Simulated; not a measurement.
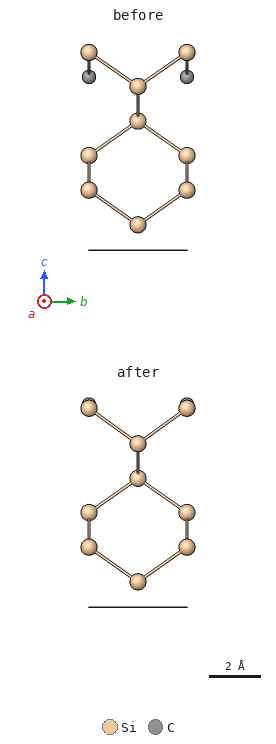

The structure of a slab of composition Si₆C (cut from the Fd-3m phase) before (top) and after (bottom) a constrained relaxation, at one scale.

The picture is a ball-and-stick view of the 2 × 1 repeat of the cell, outlined in the plane, without the vacuum, seen along the a axis.

Case: C put at a bridge Si-Si site. The slab is the (1 0 0) face of Si with C on it. 3 atoms are held fixed.

Theory: DFT PBEsol, scalar-relativistic, plane waves, PAW.

The input:
```yaml
crystal:
  lattice:
    - [3.8417168285, 0.0, 0.0]
    - [0.0, 3.8417168285, 0.0]
    - [0.0, 0.0, 25.7912600521]
  atoms:
    - { symbol: Si, position: [0.0, 0.5, 0.3295690084] }
    - { symbol: Si, position: [0.0, 0.0, 0.3822322752] }
    - { symbol: Si, position: [0.5, 0.0, 0.4348955421] }
    - { symbol: Si, position: [0.5, 0.5, 0.4872505114] }
    - { symbol: Si, position: [0.0, 0.5, 0.5400001596] }
    - { symbol: Si, position: [0.0, 0.0, 0.5916358883] }
    - { symbol: C, position: [0.5, 0.0, 0.5544139768], spin: 2.0 }
basis:
  ecutwfc: 420
kpoints:
  mp_grid: { grid: [8, 8, 1] }
hamiltonian:
  xc: pbesol
scf:
  occupations: { method: gaussian, width: 0.05 }
output:
  forces: true
  eigenvalues: true
  populations: true
  write_density: true
  write_potential: true
  elf: true
  volumetric_format: npy
magnetization:
  spin_polarized: true
relax:
  adjacent_minimum: "off"
  f_tol: 0.03
  max_steps: 70
  constraints: [{ sites: [0, 1, 2] }]
efield:
  axis: 3
  dipole_correction: true
  ramp_width: 0.04
```

Command:
```bash
dft run input.yaml --threads 1 --pin off --max-ram 2560MiB --backend cpu --events-out ev --progress --plain --runs-dir out
```

**Summarise the run.**

C7 moves most: 1.16 Å along the normal (+c). Largest moves by element: C 1.16 Å, Si 0.05 Å. The lattice vectors keep their values. Among the contacts that change: Si4–C7 2.587 → 3.476 Å, Si6–C7 2.147 → 1.927 Å, Si5–Si6 2.337 → 2.372 Å, Si3–Si4 2.348 → 2.343 Å. Bond angles that change, for instance: C7–Si6–C7 126.9° → 171.1°, Si6–C7–Si6 126.9° → 171.1°, Si5–Si6–C7 75.2° → 92.6°. After 10 geometry steps the energy has fallen by 0.784 eV per cell of the calculation. Largest force component left free by the constraints: 0.57 eV/Å at the start, 0.0035 eV/Å at the end. The program noted that the starting moments weren't kept. The run may lie on a higher electronic state than the lowest, so the end point isn't shown to be the ground-state structure.

Limits of the set-up: the periodic images lie only 3.8 Å apart, so the values are limited by the cell's size.

The PBEsol relaxation behind this (7 atoms in its input) needed 7.2 min on one thread of AMD EPYC 9R45 (Zen 5), with a peak memory of 0.79 GiB. The host was shared with other jobs. The program was a development build.
